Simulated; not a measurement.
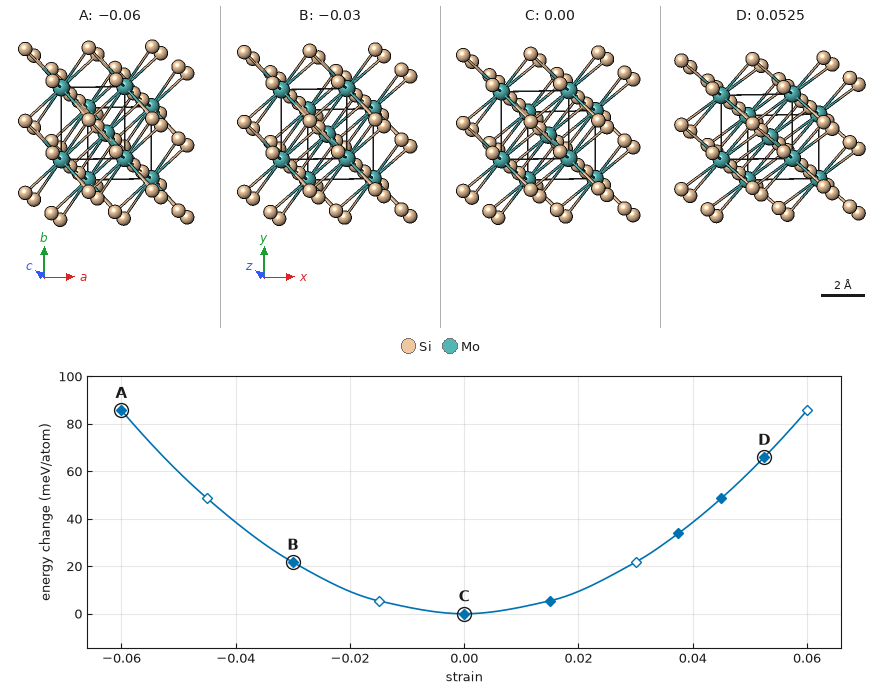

Energy scan for a crystal of Si$_{2}$Mo (I4/mmm), in which the cell is strained along x and oppositely along y, with the atoms kept at their fractional coordinates. x, y and z are the Cartesian axes of the input. The lettered frames are marked on the plot. Hollow markers are points alike by symmetry, not computed again. A ball-and-stick model of the conventional cell (2 times the calculation's cell), seen along the c axis, with a slight tilt. Lengths and directions refer to the drawn axes.

Computed with an electronic-structure code, DFT PBEsol, scalar-relativistic, plane waves, PAW. (plane-wave cutoff 420 eV; k-point mesh 20 × 20 × 20; occupations gaussian; smearing width 0.15 eV; no spin polarisation). Energies (free energies at the smearing named) are counted from the relaxed crystal.

**What does the scan show?**

Of the computed points the lowest is at the strain 0.00, 0.0 meV/atom. The curvature at zero strain, (1/V) d²E/dε², is about 580 GPa; it is C₁₁ + C₂₂ − 2C₁₂ with clamped ions. The distortion takes the space group from I4/mmm to Immm. At the strain −0.06 the cell of the drawing goes a 3.190 → 2.999 Å, b 3.190 → 3.381 Å.

Timing: 7 of the runs behind this (PBEsol single point; inputs of 3 atoms) took 22 to 38 s of wall time each (median 26 s), on one thread of Intel Xeon Platinum 8488C (Sapphire Rapids). Launch command: `dft run input.yaml --threads 1 --pin off --max-ram 2560MiB --backend cpu --events-out ev --progress --plain --runs-dir out`. The hosts were shared with other jobs. The program was a development build.
